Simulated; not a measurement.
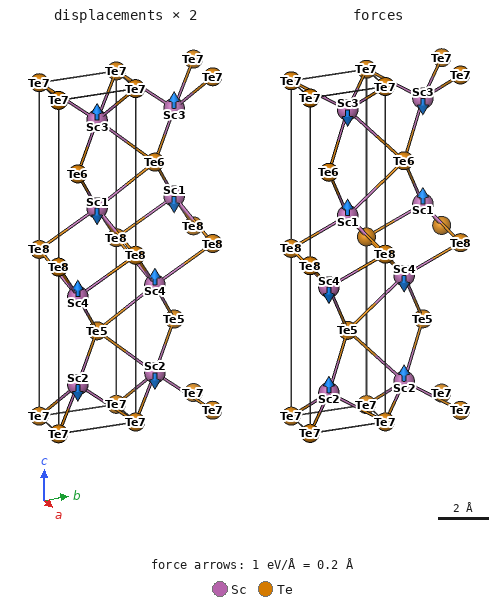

Left: crystalline ScTe (set up in P6_3/mmc) in its unrelaxed database cell, with blue arrows for the displacements applied to it (without the part that the change of the cell carries along). Right: the displaced structure with the computed forces. Besides, the cell is strained by +0.6 % along c and −2.4 % across it (volume −4.2 %). The picture is a ball-and-stick view of the cell of the calculation, repeated 1 × 2 × 1 with one cell outlined, seen slightly off an axis.

Theory: DFT PBE, scalar-relativistic, plane waves, PAW. Settings: plane-wave cutoff 420 eV; k-point mesh 12 × 12 × 4; occupations gaussian; smearing width 0.1 eV; no spin polarisation.

Where do the forces point?

Answer. The Sc atoms are displaced by 0.36 Å relative to the cell: Sc3 0.36 Å along +c. No relaxation follows. Some distances before and after: Sc–Te 2.861 → 2.631 Å, Sc–Te 2.967 → 3.160 Å. The space group stays P6_3/mmc (No. 194). It costs 334 meV per atom. The pressure goes from 2.2 to 11.3 GPa. The principal stresses (compression positive) are 5.5 GPa along c and 14.2 GPa across it. The largest forces, 3.5 eV/Å, act on Sc1, Sc2, Sc3 and Sc4; on Sc2 it points along +c. The forces point straight back along the displacements (cosine −1.00). Both are metals.

Of two timed runs behind this (PBE single point; inputs of 8 atoms), the shorter took 29 s of wall time and the longer 43 s, on one thread (processor not recorded). Launch command: `dft run input.yaml --threads 1 --pin off --max-ram 2560MiB --backend cpu --events-out ev --progress --plain --runs-dir out`. The program was a development build.
